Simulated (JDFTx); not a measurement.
# MnAs: geometry relaxation (part 1 of 3)

The run: geometry relaxation of MnAs (P6₃/mmc, 4 atoms in the cell). Method and program: Kohn-Sham DFT of a periodic cell, PBE with D3(BJ), PseudoDojo-SR-PBE-0.5-standard, spin-polarised (JDFTx 1.7.0 (patched build)).

The structure derives from an entry of the Crystallography Open Database.

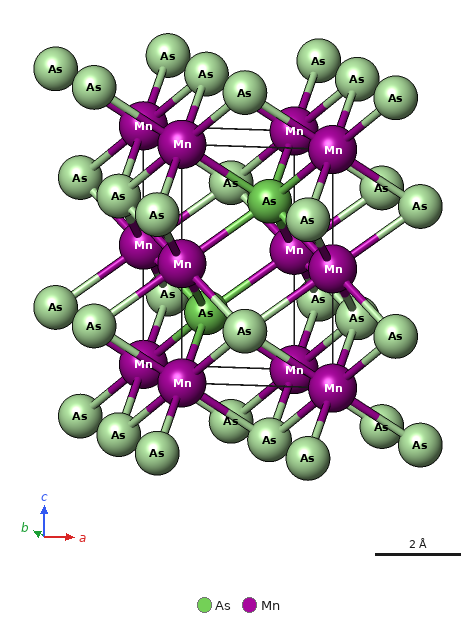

The structure as given in the input (ball-and-stick view of the cell of the calculation, seen slightly off an axis; neighbours outside the cell are drawn fainter). An atom can appear more than once, as a periodic image.

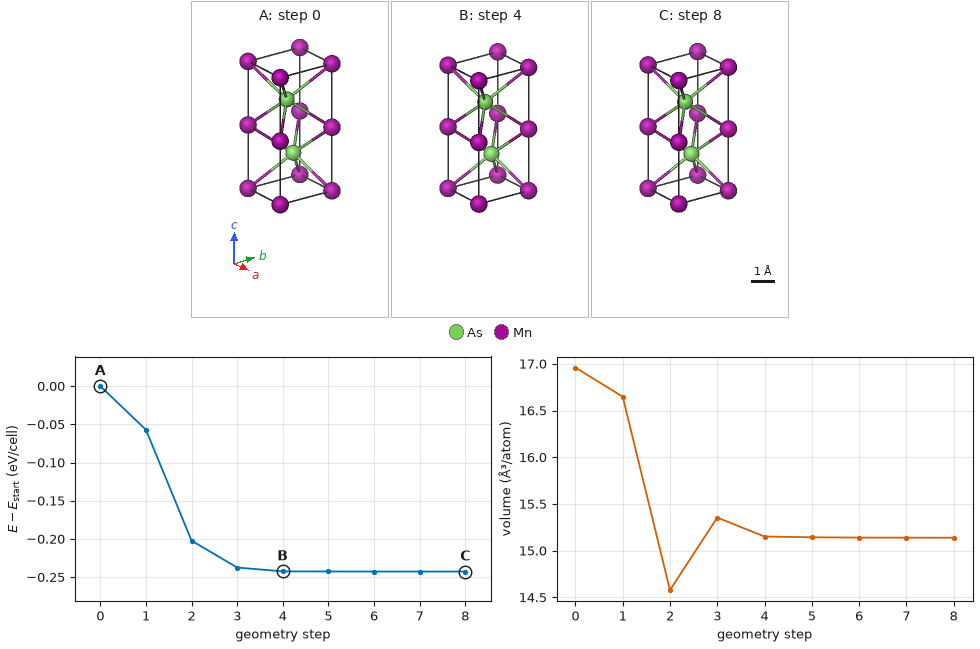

Frames of the relaxation (ball-and-stick view of the cell of the calculation, seen slightly off an axis) above the curves, on which the letters mark them (steps are counted from 0).

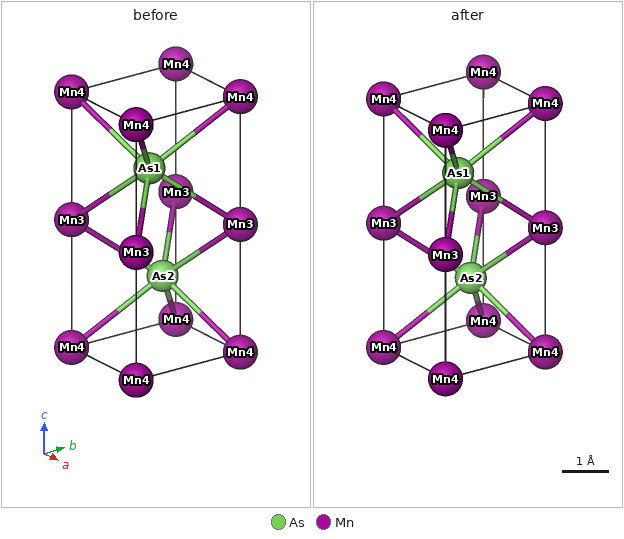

Before (left) and after (right) the relaxation, at one scale (ball-and-stick view of the cell of the calculation, seen slightly off an axis). The atoms keep their places relative to the cell (all moves are under 0.005 Å). The drawn cell changes as follows: a = b 3.710 → 3.555 Å (−4.2 %), c 5.691 → 5.534 Å (−2.8 %); the volume changes by −10.7 %. Among the contacts that change: As1–Mn3 2.571 → 2.475 Å. The space group stays P6_3/mmc (No. 194). Over 8 geometry steps the energy falls by 0.243 eV per cell of the calculation. All forces vanish by symmetry, so only the cell relaxes. (Atoms are counted from 1 in the order of the input.)

The input that produced these results follows, with the program's output.

### Input
```
lattice \
    3.7100000000    -1.8550000000     0.0000000000 \
    0.0000000000     3.2129542480     0.0000000000 \
    0.0000000000     0.0000000000     5.6910000000
latt-scale 1.889726124626 1.889726124626 1.889726124626
coords-type Lattice
ion As     0.6666666667     0.3333333333     0.7500000000 1
ion As     0.3333333333     0.6666666667     0.2500000000 1
ion Mn     0.0000000000     0.0000000000     0.5000000000 1
ion Mn     0.0000000000     0.0000000000     0.0000000000 1

ion-species pseudo/As.upf
ion-species pseudo/Mn.upf
elec-cutoff 48 384
elec-ex-corr gga-PBE
van-der-waals D3BJ
kpoint-folding 3 3 2
elec-smearing Fermi 0.0018374661
elec-n-bands 44
spintype z-spin
initial-magnetic-moments Mn 4 4
elec-initial-magnetization 8 no
electronic-SCF nIterations 100 energyDiffThreshold 1e-09
electronic-minimize nIterations 30 energyDiffThreshold 1e-7
forces-output-coords Cartesian
lattice-minimize nIterations 40 energyDiffThreshold 1e-6

dump-name run.$VAR
dump End Ecomponents EigStats BandEigs Kpoints Forces Stress ElecDensity Dtot
```

Launch command:
```bash
jdftx -c 1 -i MnAs.in -o MnAs.out
```

### The program's output
```
*************** JDFTx 1.7.0 (patched build) ***************

Input parsed successfully to the following command list (including defaults):
[... the input with its defaults ...]

---------- Setting up symmetries ----------

Found 24 point-group symmetries of the bravais lattice
Found 24 space-group symmetries with basis
Applied RMS atom displacement 2.86218e-10 bohrs to make symmetries exact.

---------- Initializing the Grid ----------
R =
[      7.01088     -3.50544            0  ]
[            0       6.0716            0  ]
[            0            0      10.7544  ]
unit cell volume = 457.787
G =
[   0.896204   0.517424         -0  ]
[          0    1.03485          0  ]
[          0         -0   0.584242  ]
Minimum fftbox size, Smin = [  64  64  96  ]
Chosen fftbox size, S = [  64  64  96  ]

---------- Initializing tighter grid for wavefunction operations ----------
R =
[      7.01088     -3.50544            0  ]
[            0       6.0716            0  ]
[            0            0      10.7544  ]
unit cell volume = 457.787
G =
[   0.896204   0.517424         -0  ]
[          0    1.03485          0  ]
[          0         -0   0.584242  ]
Minimum fftbox size, Smin = [  44  44  68  ]
Chosen fftbox size, S = [  48  48  70  ]

---------- Exchange Correlation functional ----------
Initalized PBE GGA exchange.
Initalized PBE GGA correlation.

---------- Setting up pseudopotentials ----------
Width of ionic core gaussian charges (only for fluid interactions / plotting) set to 0

Reading pseudopotential file 'pseudo/As.upf':
  'As' pseudopotential, 'PBE' functional
  Generated using ONCVPSP code by D. R. Hamann
  15 valence electrons, 3 orbitals, 6 projectors, 1001 radial grid points, with lMax = 2
    3D    l: 2   occupation: 10.0   eigenvalue: -1.493697
    4S    l: 0   occupation:  2.0   eigenvalue: -0.532653
    4P    l: 1   occupation:  3.0   eigenvalue: -0.190913
  Core radius for overlap checks: 1.74 bohrs.

Reading pseudopotential file 'pseudo/Mn.upf':
  'Mn' pseudopotential, 'PBE' functional
  Generated using ONCVPSP code by D. R. Hamann
  15 valence electrons, 4 orbitals, 6 projectors, 1001 radial grid points, with lMax = 2
    3S    l: 0   occupation:  2.0   eigenvalue: -3.156011
    3P    l: 1   occupation:  6.0   eigenvalue: -2.006265
    3D    l: 2   occupation:  5.0   eigenvalue: -0.248833
    4S    l: 0   occupation:  2.0   eigenvalue: -0.187687
  Core radius for overlap checks: 1.55 bohrs.

Initialized 2 species with 4 total atoms.

Folded 1 k-points by 3x3x2 to 18 k-points.

---------- Setting up k-points, bands, fillings ----------
Reduced to 6 k-points under symmetry.
Computing the number of bands and number of electrons
Calculating initial fillings.
nElectrons:  60.000000   nBands: 44   nStates: 12

----- Setting up reduced wavefunction bases (one per k-point) -----
average nbasis = 7264.389 , ideal nbasis = 7271.424

Initializing DFT-D3(BJ) calculator:
	Parameters set for gga-PBE functional
	s6:  1.000  s8:  0.787
	a1:  0.429  a2:  4.441
	Per-atom parameters loaded for:
	As:  sqrtQ[a0]:  5.067  Rcov[a0]:  2.173  CN: [ 0.00 0.99 1.98 2.97 ]
	Mn:  sqrtQ[a0]:  5.805  Rcov[a0]:  2.022  CN: [ 0.00 1.64 9.88 ]

---------- Setting up ewald sum ----------
Optimum gaussian width for ewald sums = 2.440364 bohr.
Real space sum over 1089 unit cells with max indices [  5  5  4  ]
Reciprocal space sum over 2873 terms with max indices [  6  6  8  ]

Computing DFT-D3 correction:
# coordination-number As 6.522 6.522
# coordination-number Mn 6.759 6.759
# diagonal-C6 As 224.29 224.29
# diagonal-C6 Mn 113.85 113.85
EvdW_6 =   -0.030736
EvdW_8 =   -0.023823

---------- Allocating electronic variables ----------
Initializing wave functions:  linear combination of atomic orbitals
Note: number of bands (44) exceeds available atomic orbitals (38)
As pseudo-atom occupations:   s ( 2 )  p ( 3 )  d ( 10 )
Mn (M=4) pseudo-atom majority spin occupations:   s ( 1 0.5 )  p ( 3 )  d ( 5 )
Mn (M=4) pseudo-atom minority spin occupations:   s ( 1 0 )  p ( 3 )  d ( 1.5 )
	FillingsUpdate:  mu: +1.366405851  nElectrons: 60.000000  magneticMoment: [ Abs: 0.60612  Tot: +0.60562 ]
LCAOMinimize: Iter:   0  F: -385.5027047464532757  |grad|_K:  2.791e-02  alpha:  1.000e+00
	FillingsUpdate:  mu: +1.125334842  nElectrons: 60.000000  magneticMoment: [ Abs: 0.66247  Tot: +0.56186 ]
LCAOMinimize: Iter:   1  F: -391.9292402879772226  |grad|_K:  4.985e-02  alpha:  2.517e-01  linmin: -1.293e-01  cgtest:  3.259e-01
LCAOMinimize: 	Step increased F by 3.572932e+00, reducing alpha to 9.034363e-03.
[... 26 lines of inner loops ...]
LCAOMinimize: 	Predicted alpha/alphaT>3.000000, increasing alphaT to 5.666494e-01.
	FillingsUpdate:  mu: +0.533068970  nElectrons: 60.000000  magneticMoment: [ Abs: 7.12928  Tot: +6.29856 ]
LCAOMinimize: Iter:  13  F: -399.6346954360784025  |grad|_K:  8.506e-07  alpha:  8.616e-01  linmin: -9.154e-05  cgtest:  1.132e-01
LCAOMinimize: Converged (|Delta F|<1.000000e-06 for 2 iters).

--------- Lattice Minimization ---------

Computing DFT-D3 correction:
# coordination-number As 6.522 6.522
# coordination-number Mn 6.759 6.759
# diagonal-C6 As 224.29 224.29
# diagonal-C6 Mn 113.85 113.85
EvdW_6 =   -0.030736
EvdW_8 =   -0.023823

-------- Electronic minimization -----------
Will mix electronic density at each iteration.
	FillingsUpdate:  mu: +0.533068970  nElectrons: 60.000000  magneticMoment: [ Abs: 7.12928  Tot: +6.29856 ]
	FillingsUpdate:  mu: +0.513758795  nElectrons: 60.000000  magneticMoment: [ Abs: 7.12928  Tot: +6.29856 ]
SCF: Cycle:  0   F: -399.744682349411335   dF: -1.100e-01   |Residual|: 2.126e-01   |deigs|: 1.465e-01
	FillingsUpdate:  mu: +0.487390543  nElectrons: 60.000000  magneticMoment: [ Abs: 6.97767  Tot: +6.14392 ]
SCF: Cycle:  1   F: -399.748157515040475   dF: -3.475e-03   |Residual|: 1.026e-01   |deigs|: 2.958e-02
	FillingsUpdate:  mu: +0.501320171  nElectrons: 60.000000  magneticMoment: [ Abs: 6.85736  Tot: +6.07525 ]
SCF: Cycle:  2   F: -399.768791314957923   dF: -2.063e-02   |Residual|: 6.069e-02   |deigs|: 1.598e-02
	FillingsUpdate:  mu: +0.495656164  nElectrons: 60.000000  magneticMoment: [ Abs: 6.87059  Tot: +6.04882 ]
SCF: Cycle:  3   F: -399.771791031835107   dF: -3.000e-03   |Residual|: 1.643e-02   |deigs|: 6.926e-03
	FillingsUpdate:  mu: +0.496927515  nElectrons: 60.000000  magneticMoment: [ Abs: 6.95834  Tot: +6.07297 ]
SCF: Cycle:  4   F: -399.771936077041062   dF: -1.450e-04   |Residual|: 6.104e-03   |deigs|: 1.103e-03
	FillingsUpdate:  mu: +0.496979461  nElectrons: 60.000000  magneticMoment: [ Abs: 6.99812  Tot: +6.09308 ]
SCF: Cycle:  5   F: -399.771942666064490   dF: -6.589e-06   |Residual|: 1.797e-03   |deigs|: 1.960e-04
	FillingsUpdate:  mu: +0.496974651  nElectrons: 60.000000  magneticMoment: [ Abs: 6.99436  Tot: +6.09780 ]
SCF: Cycle:  6   F: -399.771943505566242   dF: -8.395e-07   |Residual|: 8.085e-04   |deigs|: 3.188e-05
	FillingsUpdate:  mu: +0.497024756  nElectrons: 60.000000  magneticMoment: [ Abs: 6.99162  Tot: +6.09952 ]
SCF: Cycle:  7   F: -399.771944077373064   dF: -5.718e-07   |Residual|: 3.346e-04   |deigs|: 6.437e-05
	FillingsUpdate:  mu: +0.497058306  nElectrons: 60.000000  magneticMoment: [ Abs: 6.99111  Tot: +6.09988 ]
SCF: Cycle:  8   F: -399.771944241329322   dF: -1.640e-07   |Residual|: 1.025e-04   |deigs|: 3.863e-05
	FillingsUpdate:  mu: +0.497062026  nElectrons: 60.000000  magneticMoment: [ Abs: 6.99105  Tot: +6.09962 ]
SCF: Cycle:  9   F: -399.771944290015142   dF: -4.869e-08   |Residual|: 4.391e-05   |deigs|: 1.539e-05
	FillingsUpdate:  mu: +0.497063970  nElectrons: 60.000000  magneticMoment: [ Abs: 6.99125  Tot: +6.09945 ]
SCF: Cycle: 10   F: -399.771944314262726   dF: -2.425e-08   |Residual|: 2.944e-05   |deigs|: 7.756e-06
	FillingsUpdate:  mu: +0.497065557  nElectrons: 60.000000  magneticMoment: [ Abs: 6.99132  Tot: +6.09944 ]
SCF: Cycle: 11   F: -399.771944319465945   dF: -5.203e-09   |Residual|: 1.573e-05   |deigs|: 2.590e-06
	FillingsUpdate:  mu: +0.497066912  nElectrons: 60.000000  magneticMoment: [ Abs: 6.99133  Tot: +6.09944 ]
SCF: Cycle: 12   F: -399.771944322103025   dF: -2.637e-09   |Residual|: 3.887e-06   |deigs|: 3.490e-06
	FillingsUpdate:  mu: +0.497066991  nElectrons: 60.000000  magneticMoment: [ Abs: 6.99132  Tot: +6.09944 ]
SCF: Cycle: 13   F: -399.771944322922366   dF: -8.193e-10   |Residual|: 1.990e-06   |deigs|: 2.977e-06
	FillingsUpdate:  mu: +0.497067020  nElectrons: 60.000000  magneticMoment: [ Abs: 6.99132  Tot: +6.09944 ]
SCF: Cycle: 14   F: -399.771944323377340   dF: -4.550e-10   |Residual|: 2.649e-06   |deigs|: 1.506e-06
SCF: Converged (|Delta E|<1.000000e-09 for 2 iters).

Setting wave functions to eigenvectors of Hamiltonian

Computing DFT-D3 correction:
# coordination-number As 6.522 6.522
# coordination-number Mn 6.759 6.759
# diagonal-C6 As 224.29 224.29
# diagonal-C6 Mn 113.85 113.85
EvdW_6 =   -0.030736
EvdW_8 =   -0.023823
# Lattice vectors:
R =
[      7.01088     -3.50544            0  ]
[            0       6.0716            0  ]
[            0            0      10.7544  ]
unit cell volume = 457.787

# Strain tensor in Cartesian coordinates:
[            0            0            0  ]
[            0            0            0  ]
[            0            0            0  ]

# Stress tensor in Cartesian coordinates [Eh/a0^3]:
[  0.000273994            0            0  ]
[            0  0.000273994            0  ]
[            0            0  0.000252369  ]

# Ionic positions in lattice coordinates:
ion As   0.666666666666667   0.333333333333333   0.750000000000000 1
ion As   0.333333333333333   0.666666666666667   0.250000000000000 1
ion Mn   0.000000000000000   0.000000000000000   0.500000000000000 1
ion Mn   0.000000000000000   0.000000000000000   0.000000000000000 1

# Forces in Cartesian coordinates:
force As  -0.000000000000000   0.000000000000000  -0.000000000000000 1
force As  -0.000000000000000   0.000000000000000  -0.000000000000000 1
force Mn  -0.000000000000000  -0.000000000000000   0.000000000000000 1
force Mn  -0.000000000000000  -0.000000000000000  -0.000000000000000 1

# Energy components:
   Eewald =     -261.0949989330276253
       EH =      115.9253248383292032
     Eloc =     -330.6771871328266457
      Enl =     -119.2836982899809044
     EvdW =       -0.0545594450169923
      Exc =      -84.1994577087963734
 Exc_core =       30.2852855605517455
       KE =      249.3281618227318006
-------------------------------------
     Etot =     -399.7711292880358087
       TS =        0.0008150353415035
-------------------------------------
        F =     -399.7719443233773404

LatticeMinimize: Iter:   0  F: -399.771944323377340  |grad|_K:  2.747e-02

#--- Lowdin population analysis ---
# oxidation-state As -0.543 -0.543
# magnetic-moments As -0.253 -0.253
# oxidation-state Mn +0.700 +0.700
# magnetic-moments Mn +3.313 +3.313

Computing DFT-D3 correction:
# coordination-number As 6.564 6.564
# coordination-number Mn 6.797 6.797
# diagonal-C6 As 224.29 224.29
# diagonal-C6 Mn 113.85 113.85
EvdW_6 =   -0.030931
EvdW_8 =   -0.023974

-------- Electronic minimization -----------
Will mix electronic density at each iteration.
	FillingsUpdate:  mu: +0.497067020  nElectrons: 60.000000  magneticMoment: [ Abs: 6.94829  Tot: +6.06189 ]
	FillingsUpdate:  mu: +0.501074871  nElectrons: 60.000000  magneticMoment: [ Abs: 6.98684  Tot: +6.09944 ]
SCF: Cycle:  0   F: -399.772650404979004   dF: -1.395e-05   |Residual|: 5.166e-03   |deigs|: 6.397e-06
	FillingsUpdate:  mu: +0.500246564  nElectrons: 60.000000  magneticMoment: [ Abs: 6.97144  Tot: +6.09221 ]
SCF: Cycle:  1   F: -399.772655649930527   dF: -5.245e-06   |Residual|: 3.596e-03   |deigs|: 7.737e-04
	FillingsUpdate:  mu: +0.500664146  nElectrons: 60.000000  magneticMoment: [ Abs: 6.96416  Tot: +6.08858 ]
SCF: Cycle:  2   F: -399.772675936760550   dF: -2.029e-05   |Residual|: 1.092e-03   |deigs|: 4.445e-04
	FillingsUpdate:  mu: +0.500554741  nElectrons: 60.000000  magneticMoment: [ Abs: 6.95464  Tot: +6.08212 ]
SCF: Cycle:  3   F: -399.772676767554799   dF: -8.308e-07   |Residual|: 2.753e-04   |deigs|: 7.335e-05
	FillingsUpdate:  mu: +0.500544276  nElectrons: 60.000000  magneticMoment: [ Abs: 6.95365  Tot: +6.07962 ]
SCF: Cycle:  4   F: -399.772676787500359   dF: -1.995e-08   |Residual|: 1.310e-04   |deigs|: 1.391e-05
	FillingsUpdate:  mu: +0.500535932  nElectrons: 60.000000  magneticMoment: [ Abs: 6.95418  Tot: +6.07903 ]
SCF: Cycle:  5   F: -399.772676801139312   dF: -1.364e-08   |Residual|: 2.954e-05   |deigs|: 1.103e-05
	FillingsUpdate:  mu: +0.500535045  nElectrons: 60.000000  magneticMoment: [ Abs: 6.95423  Tot: +6.07893 ]
SCF: Cycle:  6   F: -399.772676803262470   dF: -2.123e-09   |Residual|: 1.216e-05   |deigs|: 1.127e-06
	FillingsUpdate:  mu: +0.500534565  nElectrons: 60.000000  magneticMoment: [ Abs: 6.95421  Tot: +6.07891 ]
SCF: Cycle:  7   F: -399.772676804147920   dF: -8.854e-10   |Residual|: 7.322e-06   |deigs|: 5.277e-07
	FillingsUpdate:  mu: +0.500533968  nElectrons: 60.000000  magneticMoment: [ Abs: 6.95420  Tot: +6.07891 ]
SCF: Cycle:  8   F: -399.772676804517630   dF: -3.697e-10   |Residual|: 3.002e-06   |deigs|: 5.867e-07
SCF: Converged (|Delta E|<1.000000e-09 for 2 iters).

Setting wave functions to eigenvectors of Hamiltonian

Computing DFT-D3 correction:
# coordination-number As 6.564 6.564
# coordination-number Mn 6.797 6.797
# diagonal-C6 As 224.29 224.29
# diagonal-C6 Mn 113.85 113.85
EvdW_6 =   -0.030931
EvdW_8 =   -0.023974
LatticeMinimize: 	Wolfe criterion not satisfied: alpha: 1  (E-E0)/|gdotd0|: -0.970879  gdotd/gdotd0: 0.941256 (taking cubic step)

Computing DFT-D3 correction:
# coordination-number As 6.650 6.650
# coordination-number Mn 6.872 6.872
# diagonal-C6 As 224.29 224.29
# diagonal-C6 Mn 113.85 113.85
EvdW_6 =   -0.031325
EvdW_8 =   -0.024277
```
